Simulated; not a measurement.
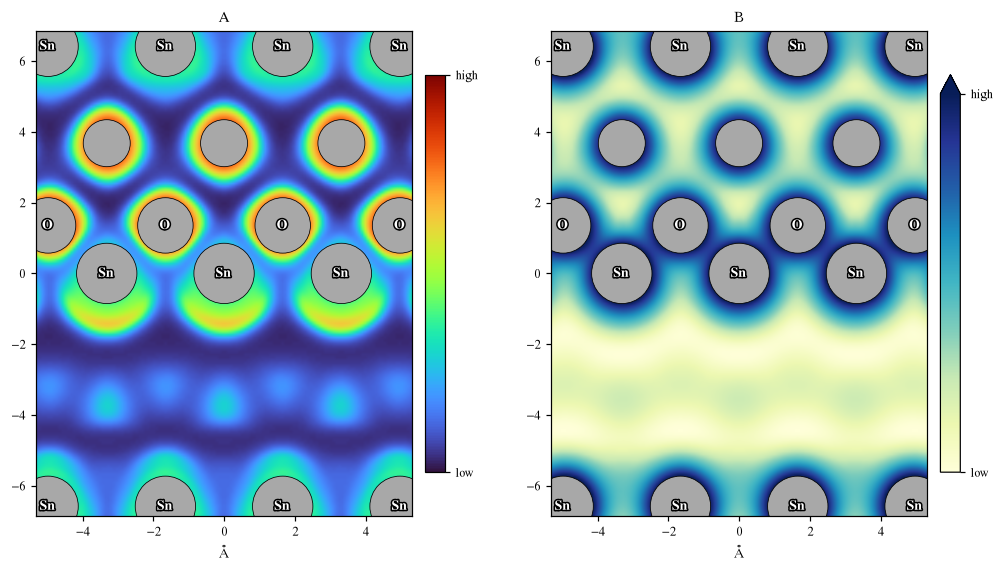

SnO: 2 fields on the (011) plane of the calculation cell, with unlabelled colour scales. Grey discs cover the atomic cores.

Space group Pmn2₁; a cell that goes back to a database of computed crystals (as listed there, or changed since), not necessarily the ambient phase.

All numbers below come from DFT PBEsol, scalar-relativistic, plane waves, PAW.

The panels show electron localisation function and valence pseudo-density in some order. Assign them.

Answer. Panel A: electron localisation function. Panel B: valence pseudo-density. From the grid: Sn–O (2.14 Å): the density is about 0.57 e/Å³ at the midpoint; the ELF peaks at about 0.80 in the valence shell of O, 0.6 Å from its nucleus, and is about 0.25 at the midpoint; no localised pair shows between them.

Timing: the PBEsol single point behind this (12 atoms in its input) needed 46 s of wall time on 2 threads of Intel Xeon at 2.5 GHz (Skylake/Cascade Lake), with a peak memory of 0.69 GiB. The host was shared, and the program was a development build.
